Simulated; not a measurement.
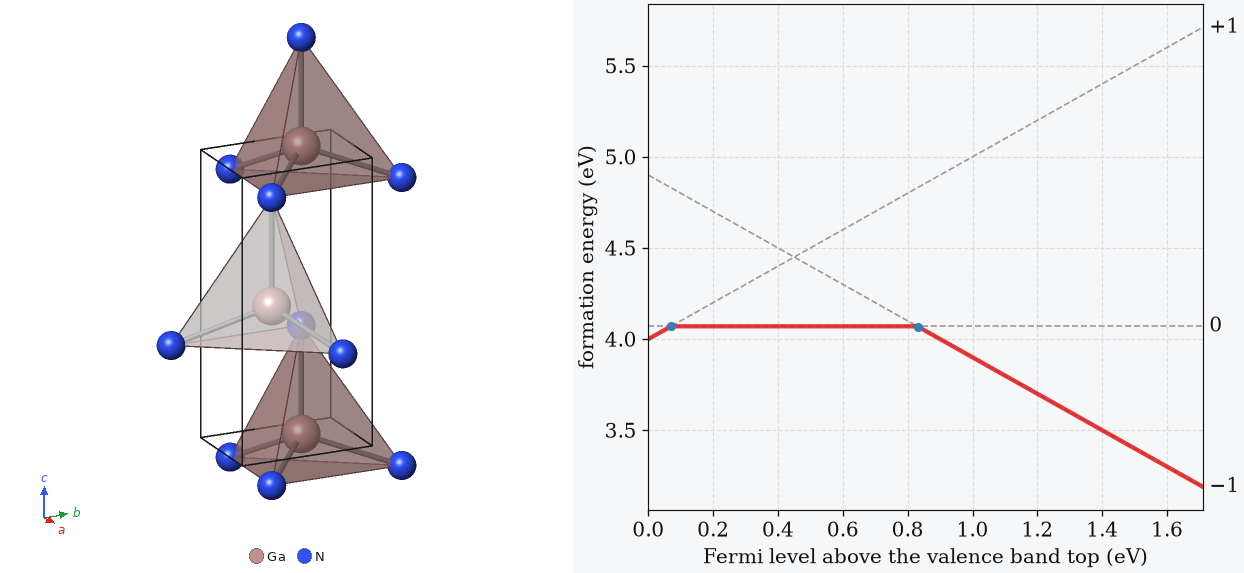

Calculation: charge states of a point defect in a periodic supercell, each relaxed, energies over the elements' standard states with the Fermi level at the host's valence band top, point-charge and potential alignment terms added, no band filling term, levels over that top; plane waves with PAW datasets; energies extrapolated to zero smearing. Level: PBE, allowed.

- host atoms in supercell: 48
- wave cutoff: 420 eV
- k mesh: 2×2×2
- occupations: Gaussian
- smearing width: 0.01 eV
- k shift: (0.5, 0.5, 0.5) (mesh steps)
- start displacement: 0 Å
- defect kind: substitution
- removed element: Ga
- added element: Cu
- defect place: (0.6667, 0.3333, 0.4991) (fraction of the host cell vector)
- host gap: 1.71 eV
- static dielectric xx yy zz: (10.49, 10.49, 11.69)

Cell as given: a = 3.218 Å, b = 3.218 Å, c = 5.243 Å, α = 90.00°, β = 90.00°, γ = 120.00°; 4 atoms.

Formation energy of each charge state against the Fermi level for substitution (removed Ga, added Cu) in GaN. The thick line follows the lowest charge state; the axis spans the host's computed gap. The cell is drawn beside the plot.

The stable charge changes at 0.07 eV (+1/0) and 0.83 eV (0/−1) above the valence band top. Of the charges run, the lowest is +1 at the valence band top, −1 at mid-gap and −1 at the conduction band bottom, 1.71 eV higher. With the Fermi level at mid-gap the formation energy is 4.0 eV against the elements' standard states.

Keep in mind: a crossing between the sampled k points may be missed; charged cell in a neutralising background; coarse k mesh; small supercell; symmetry that the supercell leaves at the site kept.

Wall-clock times with 48 atoms in the input: PBE single point, 13 s; PBE relaxation (3 runs), 2.9 to 4.9 min each. They ran on 4 threads of Arm Neoverse V1. Launch command: `dft run input.yaml --threads 4 --pin off --max-ram 6144MiB --backend cpu --events-out ev --progress --plain --runs-dir out`. The times give a sense of scale, and aren't a controlled comparison. The machines were shared, and the program was a development build.
